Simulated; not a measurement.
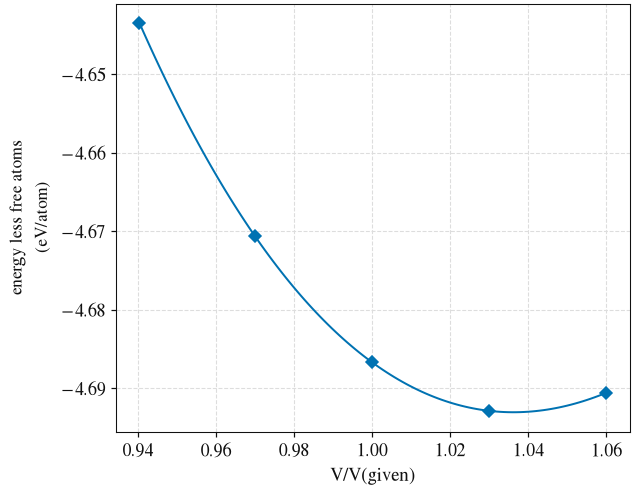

The picture above shows the energy less free atoms against V/V(given).

How it was computed, with an electronic-structure code: periodic Kohn-Sham DFT of a crystal at fixed atoms, scaled to the stated factor times the given cell; pressure positive in compression, energy less spherical unpolarised free atoms. Level: PBE.

### For which of these solids was it computed?
A. AlAs, F-43m (No. 216), 22.7 Å³/atom
B. YbAg, Pm-3m (No. 221), 24.9 Å³/atom
C. NaCl, Pm-3m (No. 221), 11.7 Å³/atom

A, AlAs: energy less free atoms from −4.6929 eV/atom to −4.6435 eV/atom, V0 23.5 Å³/atom, B0 66.8 GPa. The others give: NaCl, energy less free atoms from −2.3432 eV/atom to −1.7718 eV/atom; YbAg, energy less free atoms from −2.5469 eV/atom to −2.5395 eV/atom, V0 24.68 Å³/atom, B0 45.7 GPa.

For NaCl, limits of the calculation: cell far from its zero-pressure volume; the volumes run don't bracket the minimum of the energy, so any equilibrium value is extrapolated.

For YbAg, limits of the calculation: no spin-orbit coupling on heavy atoms; open f shell, the state may not be the lowest.

Time and hardware: 15 timed runs behind this (inputs of 2 atoms) took 2.4 to 37 s of wall time each (median 11 s), on one thread (processor not recorded). The program was a development build.
